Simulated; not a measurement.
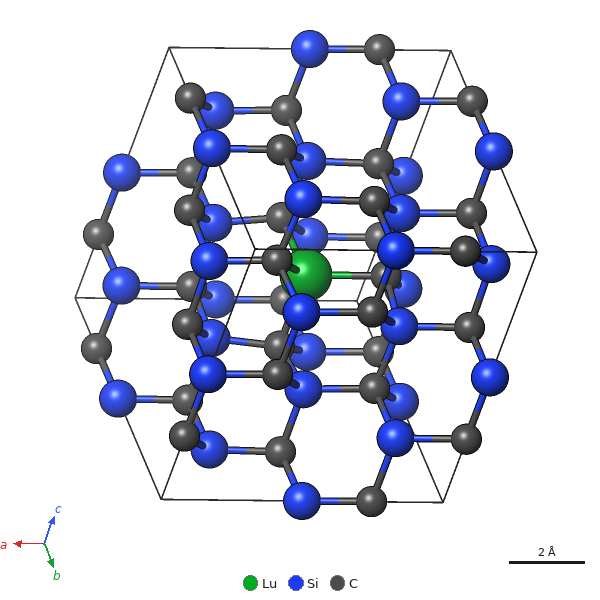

View from a general direction, drawn as a ball-and-stick model. The edges of the supercell are marked. The host is SiC, in a cell of 32 sites, and the cell carries a charge of -1.

Question: Name the defect and give its surroundings.

Answer: Lutetium on a silicon site (a substitutional impurity). It is bonded to four C in a tetrahedral arrangement at about 2.1 Å.

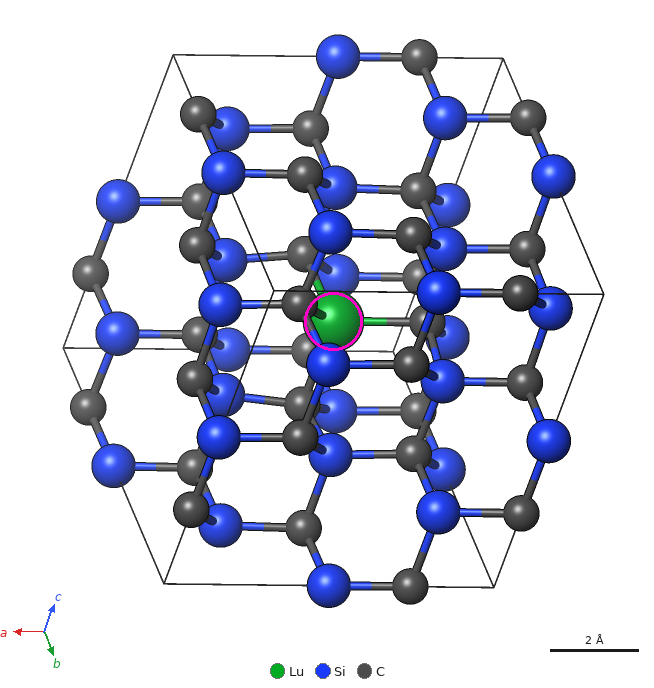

The same cell with a ring at the defect's site.

The atoms were relaxed in the host's cell with DFT PBEsol, scalar-relativistic, plane waves, PAW.

Time and hardware: the PBEsol relaxation behind this needed 8.5 s of wall time on 8 threads of Arm Neoverse V2. Shared machine; development build.
